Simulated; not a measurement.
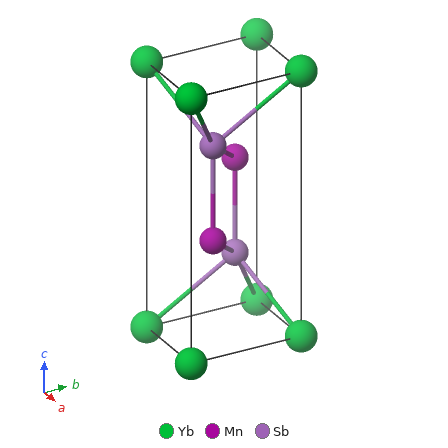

System: YbMn₂Sb₂, space group P-3m1 (No. 164). The picture shows the cell.

Input file:
```
crystal:
  lattice:
    - [4.4580357596, 0.0, 0.0]
    - [-2.2290178798, 3.8607722188, 0.0]
    - [0.0, 0.0, 7.6540046762]
  atoms:
    - { symbol: Yb, position: [0.0, 0.0, 0.0] }
    - { symbol: Mn, position: [0.3333333333, 0.6666666667, 0.6171795188], spin: 4.31 }
    - { symbol: Mn, position: [0.6666666667, 0.3333333333, 0.3828204812], spin: 4.31 }
    - { symbol: Sb, position: [0.3333333333, 0.6666666667, 0.2586164144] }
    - { symbol: Sb, position: [0.6666666667, 0.3333333333, 0.7413835856] }
basis:
  ecutwfc: 420
  ecutrho_ratio: 4
kpoints:
  mp_grid: { grid: [8, 8, 4] }
  band_path:
    path:
      - [[0.0, 0.0, 0.0], [0.5, 0.0, 0.0], [0.33333333, 0.33333333, 0.0], [0.0, 0.0, 0.0], [0.0, 0.0, 0.5], [0.5, 0.0, 0.5], [0.33333333, 0.33333333, 0.5], [0.0, 0.0, 0.5]]
      - [[0.5, 0.0, 0.5], [0.5, 0.0, 0.0]]
      - [[0.33333333, 0.33333333, 0.5], [0.33333333, 0.33333333, 0.0]]
    npoints: 6
hamiltonian:
  xc: pbesol
  hubbard: { sites: [{ species: Yb, l: f, u_eff: 7.0 }] }
scf:
  occupations: { method: gaussian, width: 0.05 }
  lower_state_search: "off"
output:
  forces: true
  stress: true
  eigenvalues: true
  populations: true
  hubbard: { sites: [{ species: Yb, l: f }] }
  eigenstates:
    nscf_kmesh: { grid: [8, 8, 4] }
    top_band: c83
    exchange_couplings: { magnetic: [{ site: 1 }, { site: 2 }] }
    magnetocrystalline_anisotropy: {}
magnetization:
  spin_polarized: true
checkpoint:
  read: start.run
  write: ck
  compress: false
  write_wavefunctions: false
  write_every: 100000
```

Run as:
```bash
dft run input.yaml --threads 8 --pin off --max-ram 15360MiB --backend cpu --events-out ev --progress --plain --runs-dir out
```

Calculation: plane-wave density functional theory, PAW datasets, Gaussian smearing 0.05 eV: exchange couplings of a collinear magnet by the force theorem, energy is minus the sum of J e_i.e_j over ordered pairs of unit vectors (each pair twice, positive J parallel). Level: PBEsol+U, collinear spin. Hubbard U_eff: Yb 7 eV. The state reached is ferromagnetic.

- PAW set: soft_2
- wave cutoff: 420 eV
- k mesh: 8×8×4

What does the calculation give for the exchange couplings J of atom 2 (Mn) to its nearest 9 shells of magnetic neighbours? The cases: 3.14 Å; 4.46 Å; 5.45 Å; 6.40 Å; 7.04 Å; 7.65 Å; 7.72 Å; 7.80 Å; 8.86 Å.

The nearest shell has J = −74.3 meV, which favours antiparallel moments. The least value, −74.3 meV, is that of 3.14 Å, and the largest, 7.1 meV, that of 7.04 Å.

```
neighbour shell  exchange coupling J (meV)  number of such neighbours  partner atom
         3.14 Å                      -74.3                          3             3
         4.46 Å                      -18.2                          6             2
         5.45 Å                        0.7                          3             3
         6.40 Å                       -0.8                          3             3
         7.04 Å                        7.1                          6             3
         7.65 Å                       -2.8                          2             2
         7.72 Å                        5.1                          6             2
         7.80 Å                       -2.3                          3             3
         8.86 Å                        0.1                         12             2
```

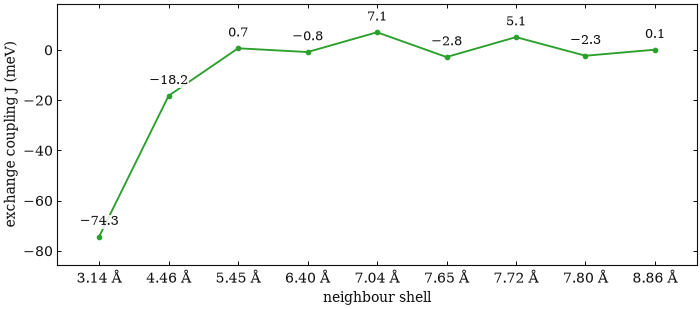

Limits of the calculation: a known weakness of the program can leave such a cell on a higher state; couplings not converged in the mesh; filled bands differ between k-points; no spin-orbit coupling, which matters for these elements; state of the open shells carried from another run; the saved state is not the lowest.

The PBEsol+U single point behind this (5 atoms in its input) took 3.1 min on 8 threads of Intel Xeon at 2.7 GHz, with a peak memory of 4.2 GiB. The host was shared, so the time is rough. The program was a development build.
